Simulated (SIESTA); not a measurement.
System: ZrS (space group Fm-3m).

How it was computed, with SIESTA 5.4.2: DFT in numerical atomic orbitals with pseudopotentials, no spin polarisation; energies at scaled volumes of the given cell, shape and fractions fixed, counted from the fit's minimum, third-order Birch-Murnaghan fit. All runs: no spin polarisation.

k mesh 9×9×9; occupations Fermi–Dirac; smearing width 0.05 eV; potentials PseudoDojo 0.4 standard, converted to PSML, two zetas on semicore shells.

What does the calculation give for the energy against volume, with one curve for each functional? The cases: PBEsol; LDA.

The fitted equilibrium volumes, smallest first, are LDA 17.194, PBEsol 17.514 Å³/atom. The fitted bulk moduli, smallest first, are PBEsol 144.9, LDA 152.8 GPa.

PBEsol:
| volume (Å³/atom) | energy (meV/atom) |
| --- | --- |
| 17.00 | 7.11 |
| 17.36 | 0.60 |
| 17.73 | 1.14 |
| 18.09 | 8.03 |
| 18.45 | 20.60 |
| 18.81 | 38.27 |
| 19.17 | 60.46 |

LDA:
| volume (Å³/atom) | energy (meV/atom) |
| --- | --- |
| 17.00 | 1.03 |
| 17.36 | 0.81 |
| 17.73 | 7.43 |
| 18.09 | 20.23 |
| 18.45 | 38.53 |
| 18.81 | 61.74 |
| 19.17 | 89.31 |

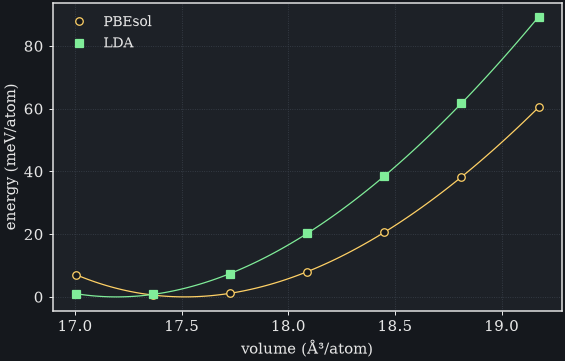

Limits of the calculation: mulliken charges of long orbitals.

Wall times with 2 atoms in the input: PBEsol single point (7 runs), 44 to 49 s each; LDA single point (7 runs), 49 to 62 s each; PBEsol equation of state, 5.5 min; LDA equation of state, 6.4 min. They ran on one thread of Arm Neoverse V1 or Arm Neoverse V2. The times give a sense of scale, and aren't a controlled comparison. The hosts were shared, so the times are rough.
